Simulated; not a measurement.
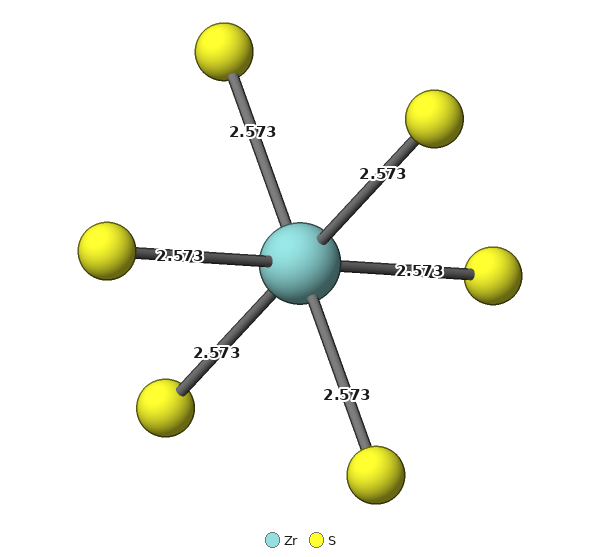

The surroundings of site Zr1 (at 0.000, 0.000, 0.000) in ZrS$_{2}$ in space group P-3m1, with bond lengths in Å.

Origin of the cell: coordinates from a relaxation in a fixed cell with DFT PBE+D3(BJ), scalar-relativistic, plane waves, PAW.

```
Zr S
1.0
     3.69138    0.00000    0.00000
    -1.84569    3.19683    0.00000
     0.00000    0.00000    6.04108
Zr S
1 2
Cartesian
  0.0000 0.0000 0.0000
  1.8457 1.0656 4.5987
  0.0000 2.1312 1.4424
```

Bond valence s = exp((R0 − d)/b), R0 fitted to published crystal structures with b = 0.37 Å; R0 in Å: Zr4+–S 2.417.

Question: Calculate the bond-valence sum of Zr1 from the bonds drawn.

Answer: 6 × 0.656 = 3.94 v.u., against a formal valence of 4: a close match.

Question: And over the whole structure?

Answer:
| site | x, y, z | formal valence | bond-valence sum | difference |
| --- | --- | --- | --- | --- |
| Zr1 | 0.000, 0.000, 0.000 | +4 | 3.95 | -0.05 |
| S1 | 0.667, 0.333, 0.761 | −2 | 1.98 | -0.02 |

These sums include all anions within 5 Å. The global instability index (root mean square of the differences over all atoms) is 0.03 v.u.: little strain. Cells relaxed with PBE tend to have slightly long bonds, which would lower such sums; a cell held at other lengths needn't follow.

Timing: a run of the PBE+D3(BJ) relaxation behind this (3 atoms in its input) needed 22 s of wall time on one thread of Arm Neoverse V1. The command was `dft run input.yaml --threads 1 --pin off --max-ram 2560MiB --backend cpu --events-out ev --progress --plain --runs-dir out`. The host was shared, and the program was a development build.
